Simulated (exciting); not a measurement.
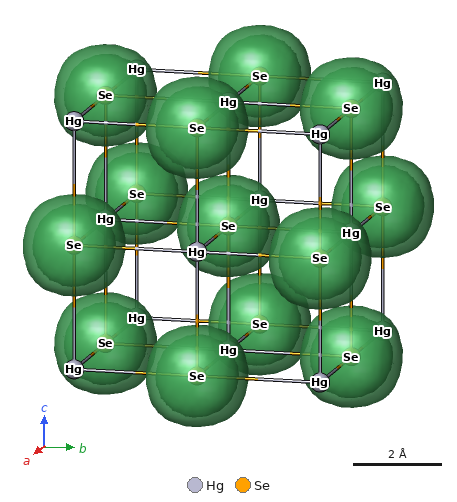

The picture shows: HgSe. Isosurface of the ELF at 0.65 (green), seen slightly off an axis. Only the valence region is drawn (cores and ρ < 0.01 e/Å³ removed). Sticks mark near contacts.

Space group Fm-3m; a cell that goes back to a database of computed crystals (as listed there, or changed since), not necessarily the ambient phase.

Computed with exciting sodium, Kohn-Sham DFT of a periodic cell, PBE, all-electron LAPW+lo, shipped species files.

Identify the bonds, lone pairs and shells in this picture.

Answer. At this value the surface marks out four regions wrapped around Se (the valence shell of each), counted in one cell of 8 atoms. Regions shared between cells count once. Along the contacts the grid gives the following. Hg–Se (2.90 Å): the ELF peaks at about 0.70 in the valence shell of Se, 1.1 Å from its nucleus, and drops to about 0.20 between the two atoms.

Run time: the PBE single point behind this (2 atoms in its input) needed 3.6 min (wall time) on one thread of Arm Neoverse V2. Command: `OMP_NUM_THREADS=1 exciting_smp`. The host was shared with other jobs.
